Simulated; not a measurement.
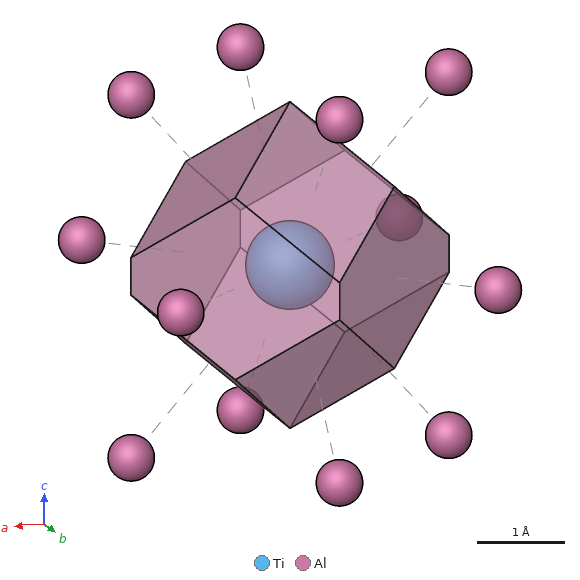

Voronoi–Dirichlet polyhedron, computed geometrically; every face belongs to one neighbour and no atomic radii are used. Central atom: Ti (2a) in TiAl3; faces take the colour of the neighbour behind them. The structure is the input geometry of an electronic-structure calculation and need not be at equilibrium.

TiAl3, space group I4/mmm (No. 139), a = 3.845 Å, b = 3.845 Å, c = 8.623 Å, α = 90.00°, β = 90.00°, γ = 90.00°

| site | Wyckoff | x | y | z |
| --- | --- | --- | --- | --- |
| Ti | 2a | 0.0000 | 0.0000 | 0.0000 |
| Al1 | 2b | 0.5000 | 0.5000 | 0.0000 |
| Al2 | 4d | 0.5000 | 0.0000 | 0.7500 |

> Give the Voronoi index ⟨n3,n4,n5,n6,…⟩ (numbers of faces with 3, 4, 5, 6 … edges).

12 faces, index ⟨0,8,0,4⟩: an elongated dodecahedron.

> What is the volume of this Voronoi cell?

15.9 Å³, equal to the mean volume per atom.

> Tabulate the neighbours by distance and solid angle.

| neighbour | faces | distance (Å) | solid angle (% of sphere) |
| --- | --- | --- | --- |
| Al | 4 | 2.72 | 41.6 |
| Al | 8 | 2.89 | 58.4 |

Run time: the PBE single point behind this (8 atoms in its input) took 4.3 s of wall time on 2 threads of Intel Xeon Platinum 8375C (Ice Lake), with a peak memory of 0.55 GiB. The host was shared, and the program was a development build.
